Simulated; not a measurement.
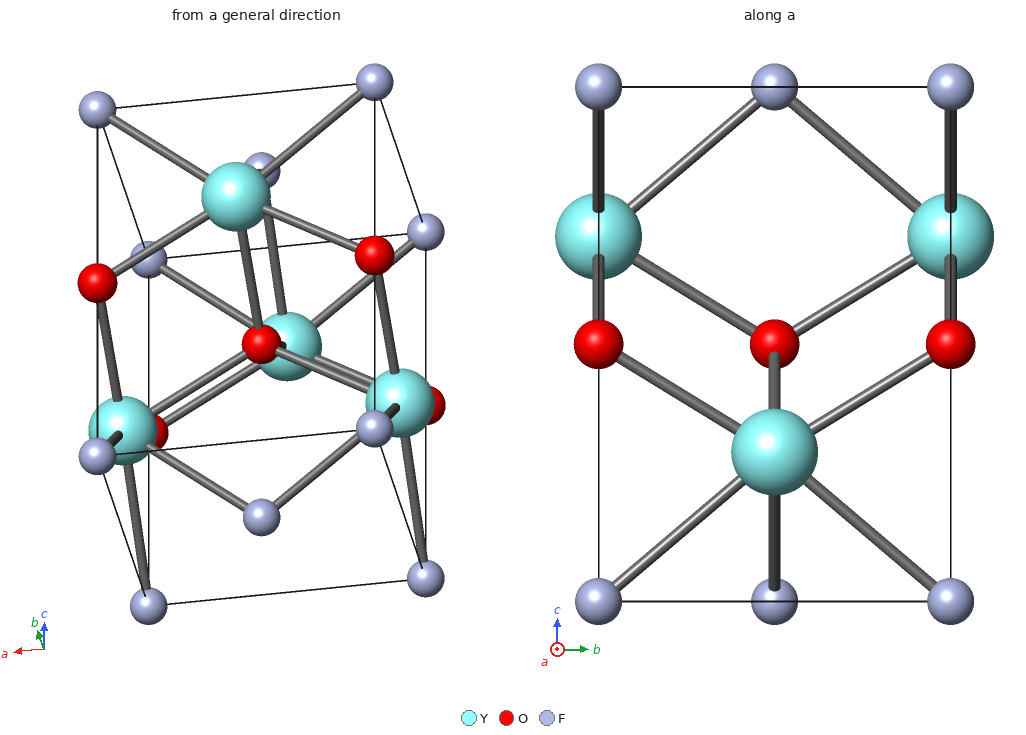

An orthographic ball-and-stick view of the structure, from a general direction and along the a axis. Thin lines show the conventional unit cell, with boundary atoms drawn in all their periodic places.

Cell dimensions are a = 3.76 Å, b = 3.76 Å, c = 5.50 Å, α = 90.00°, β = 90.00°, γ = 90.00°.

### Determine the stoichiometry.

YOF. The cell holds 2 Y, 2 O, 2 F, counting shared atoms by their share.

### Give the space group.

P4/nmm (No. 129), with Y on 2c, O on 2b and F on 2a.

### Is the bonded network molecular, chain-like, layered or three-dimensional?

The bonds build a three-dimensional framework.

It goes back to a structure listed in the Materials Project. The cell was then strained or its atoms displaced on purpose. It was the input of a calculation with the program.

At this level of theory the cell isn't at rest (compressed, at 8 GPa), so its distances can differ from those at equilibrium, the more so the softer the solid.

The PBE single point behind this (6 atoms in its input) needed 2.6 s on one thread of Intel Xeon 6975P-C (Granite Rapids), with a peak memory of 0.42 GiB. The host was shared, and the program was a development build.
